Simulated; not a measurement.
# Ba₂LuNbO₆: what the electrons do

Space group Fm-3m; not relaxed (largest force 0.6 eV/Å). The cell comes from a database of computed structures, not from a measurement.

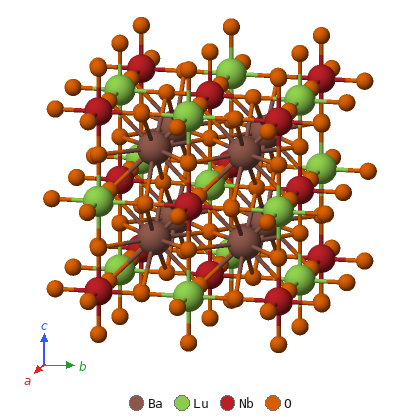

The conventional cell.

The calculation's input:

```
crystal:
  lattice:
    - [0.0, 4.20116305, 4.20116305]
    - [4.20116305, 0.0, 4.20116305]
    - [4.20116305, 4.20116305, 0.0]
  atoms:
    - { symbol: Ba, position: [0.75, 0.75, 0.75] }
    - { symbol: Ba, position: [0.25, 0.25, 0.25] }
    - { symbol: Lu, position: [0.5, 0.5, 0.5] }
    - { symbol: Nb, position: [0.0, 0.0, 0.0] }
    - { symbol: O, position: [0.75976432, 0.24023568, 0.75976432] }
    - { symbol: O, position: [0.24023568, 0.24023568, 0.75976432] }
    - { symbol: O, position: [0.75976432, 0.75976432, 0.24023568] }
    - { symbol: O, position: [0.75976432, 0.24023568, 0.24023568] }
    - { symbol: O, position: [0.24023568, 0.75976432, 0.24023568] }
    - { symbol: O, position: [0.24023568, 0.75976432, 0.75976432] }
basis:
  ecutwfc: 500
  fft_grid_basis: typed
kpoints:
  mp_grid: { grid: [6, 6, 6] }
hamiltonian:
  xc: pbe
  pseudopotentials: { kind: paw }
scf:
  occupations: { method: gaussian, width: 0.05 }
output:
  forces: true
  stress: true
  eigenvalues: true
  bader: true
  write_density: true
  volumetric_format: npy
  elf: true
```

Launched as:

```sh
dft run input.yaml --threads 2 --pin off --max-ram 4096MiB --backend cpu --events-out ev --progress --plain --runs-dir out
```

The picture shows the conventional cell (a = 8.40 Å, b = 8.40 Å, c = 8.40 Å, α = 90.00°, β = 90.00°, γ = 90.00°).

The calculation used DFT PBE, scalar-relativistic, plane waves, PAW.

Core electrons are frozen (PAW), so the maps are meaningful between the atoms, not at the nuclei.

### 1. Bonding charge

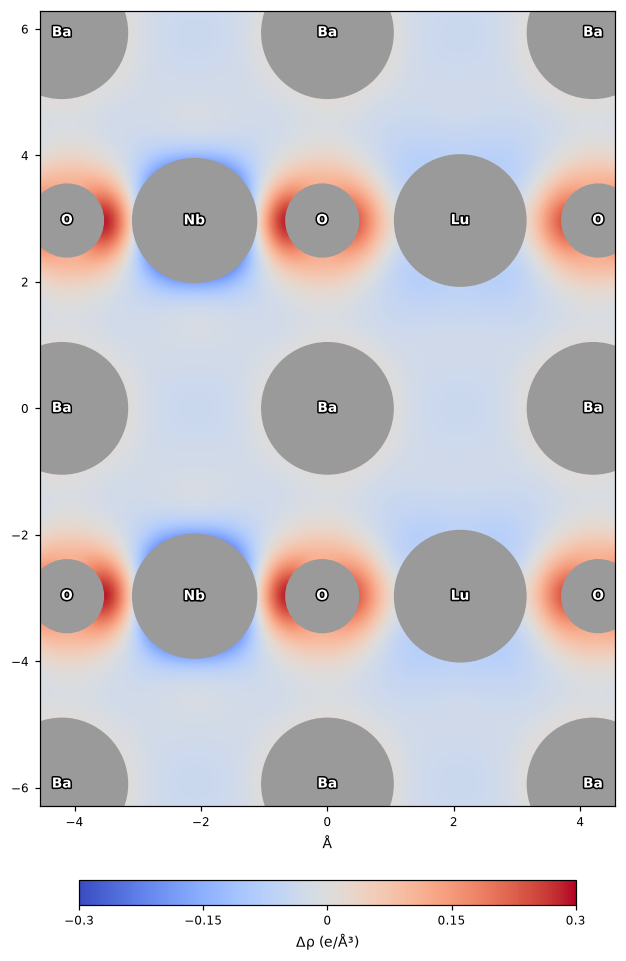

Density of the crystal less the sum of free-atom densities: a map on the (101) plane of the conventional cell, with grey discs over the atomic cores. Cores are masked to 1.0 Å (Ba), 1.0 Å (Lu), 1.0 Å (Nb) and 0.6 Å (O).

> What does the deformation density say about the bonding?

Nb–O (2.02 Å): Δρ is +0.03 e/Å³ at the midpoint (inside or at the edge of a masked core, so read it with care). Lu–O (2.18 Å): Δρ is +0.03 e/Å³ at the midpoint (close to a masked core, so read it with care). Ba–O (2.97 Å): Δρ is −0.007 e/Å³ at the midpoint, so little or no bond charge builds up halfway. Over the whole cell, outside the masked cores, the largest gain lies at the edge of the masked core of O, and the largest loss lies at the edge of the masked core of Nb. In all about 0.29 e an atom is rearranged against the free atoms. Bader charges: Ba +1.54, Lu +2.11, Nb +2.72 and O −1.32 e.

### 2. States by energy

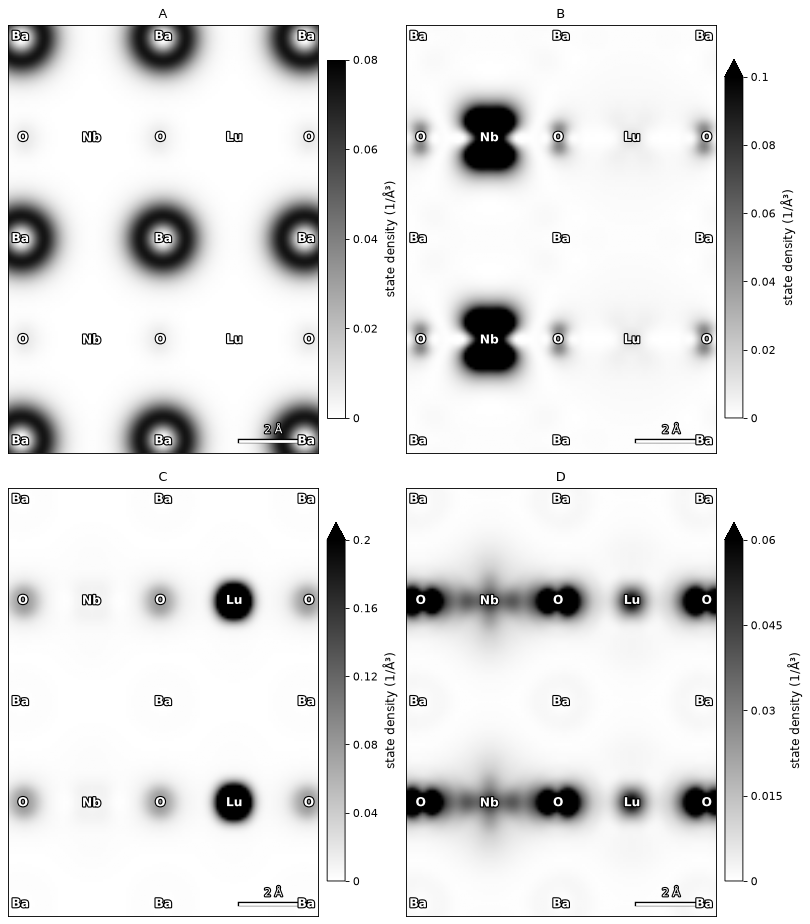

Ba₂LuNbO₆: densities of the states in four energy windows, on the (110) plane of the conventional cell.

> Match the panels to the energy ranges (zero at the valence-band maximum): −10.9 to −10.2 eV, −4.3 to −2.9 eV, −2.9 to −1.4 eV and +2.9 to +4.2 eV.

Panel A: −10.9 to −10.2 eV, a separate group of bands, mainly Ba 5p (95 %).
Panel B: +2.9 to +4.2 eV, a separate group of bands, mainly Nb 4d (70 %) and O 2p (25 %).
Panel C: −2.9 to −1.4 eV, the middle third of the upper valence band, mainly O 2p (50 %) and Lu 4f (40 %) (semilocal functionals place f levels too near the Fermi level).
Panel D: −4.3 to −2.9 eV, the lower third of the upper valence band, mainly O 2p (70 %) and Nb 4d (20 %).
The characters are Löwdin shares on a minimal set of atomic orbitals.

### 3. Holes and electrons

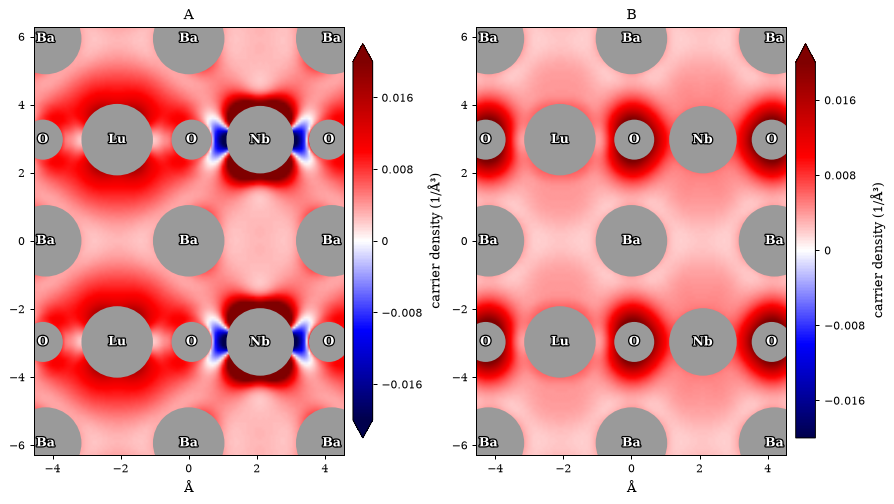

Ba₂LuNbO₆, doped once with holes and once with electrons (0.25 e in the calculation's cell of 10 atoms, uniform background, atoms fixed). Each panel shows the carrier's density (positive where it sits) on the (110) plane of the conventional cell; grey discs cover the cores. Cores are masked to 1.0 Å (Ba), 1.0 Å (Lu), 1.0 Å (Nb) and 0.6 Å (O).

> Tell the hole from the electron.

A is the electron: outside the cores it is densest at the edge of the masked core of Nb; it divides as O about 50 %, Ba about 20 %, Nb about 20 % and Lu about 10 %. B is the hole: outside the cores it is densest at the edge of the masked core of O; it divides as O about 70 %, Ba about 20 %, Lu about 10 % and Nb little. Shares are sums over atomic cells sized by the Bader volumes, which fill 30 % (Ba), 10 % (Lu), under 10 % (Nb) and 55 % (O) of the cell, so only an excess over these marks a preference; they are shares of the net change, screening included, and the band-edge orbitals themselves can be more concentrated.

### 4. Putting it together

The hole favours O (70 % of it on 55 % of the volume), in line with the top of the valence band, which is mainly O 2p. The electron favours Nb (20 % of it on under 10 % of the volume), in line with the bottom of the conduction band, which is mainly Nb 4d. A carrier enters the states at the band edge, and screening then spreads part of it over the cell.

Run times: 64 s (base cell), 14 s (state densities), 60 s (electron) and 64 s (hole), on 2 threads of Arm Neoverse N1, with other jobs on the host.
